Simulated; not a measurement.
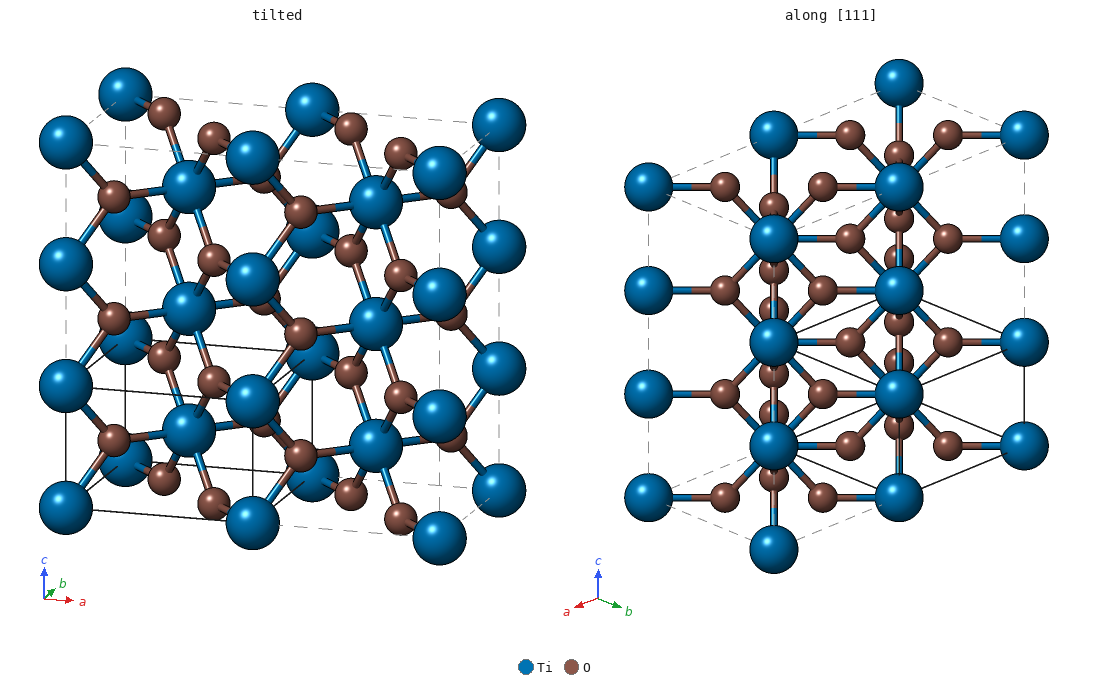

Structure drawing (ball-and-stick), viewed slightly off an axis and along [111]. A block of 2×1×3 cells is shown, with one conventional unit cell in solid outline. Cell: a = 4.597 Å, b = 4.597 Å, c = 2.954 Å, α = 90.00°, β = 90.00°, γ = 90.00°.

Its composition is TiO$_{2}$. The lattice is primitive tetragonal and the space group P4_2/mnm (No. 136). Among the common structure types it is rutile. The cell has 6 atoms, namely 2 Ti, 4 O. Ti is linked to six O in a distorted octahedral arrangement at about 1.9 Å. The O atoms are each bonded to three Ti at about 1.9 Å. Some metal-metal contacts may not be counted. The bonds build a three-dimensional framework.

The model was built from a structure listed in the Materials Project. The geometry was optimised with DFT r2SCAN, scalar-relativistic, plane waves, PAW.

Run time: the r2SCAN cell relaxation behind this (12 atoms in its input) needed 3.2 min (wall time) on 2 threads of Arm Neoverse V1, with a peak memory of 1 GiB. The host was shared with other jobs. The program was a development build.
